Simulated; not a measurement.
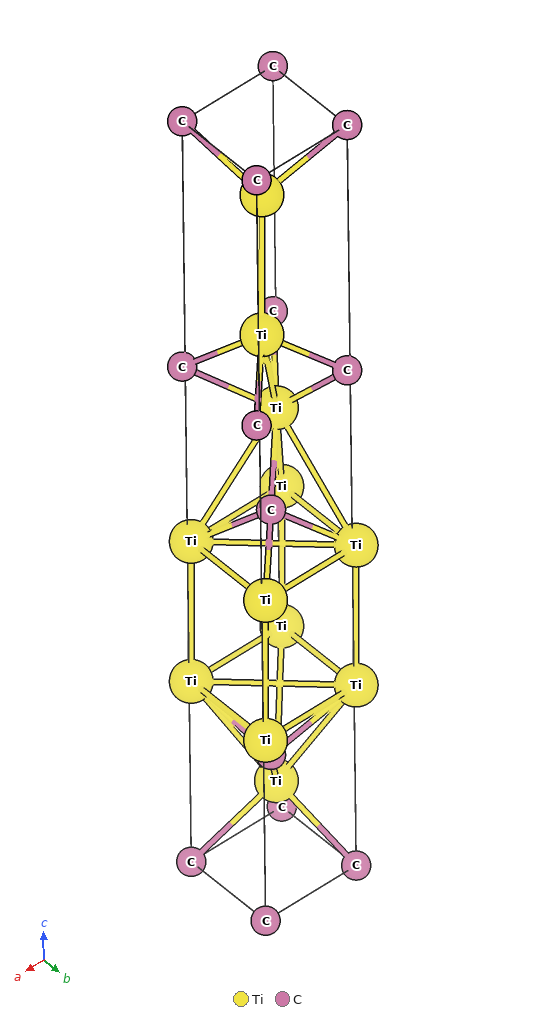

The image is a ball-and-stick drawing of a crystal, viewed from a general direction. One unit cell is framed, with atoms on its boundary repeated.

Ti3C2, a = 3.04 Å, b = 3.04 Å, c = 14.99 Å, α = 89.42°, β = 88.84°, γ = 60.00°.

Calculation details: DFT PBEsol, scalar-relativistic, plane waves, PAW; an energy cutoff of 420 eV, Brillouin-zone sampling on a 15×15×3 mesh, Gaussian smearing of 0.15 eV, no spin polarisation.

**Classify it as metallic or gapped, with the value.**

A metal: bands cross the Fermi level.

**State the hydrostatic pressure.**

The computed pressure is 1.2 GPa (compressed: it would expand). The stress isn't hydrostatic: its largest component is 4.8 GPa in size.

The structure was taken from a structure listed in the Materials Project. The cell was then strained or its atoms displaced on purpose. An electronic-structure calculation with the program was run on it.

At this level of theory the cell isn't at rest (force components up to 2.3 eV/Å), so its distances can differ from those at equilibrium, the more so the softer the solid.

Run time: the PBEsol single point behind this (10 atoms in its input) took 1.9 min on 2 threads of AMD EPYC 7R43 (Zen 3), with a peak memory of 1.6 GiB. The command was `dft run input.yaml --threads 2 --pin off --max-ram 5120MiB --backend cpu --events-out ev --progress --plain --runs-dir out`. The host was shared, so the time is rough. The program was a development build.
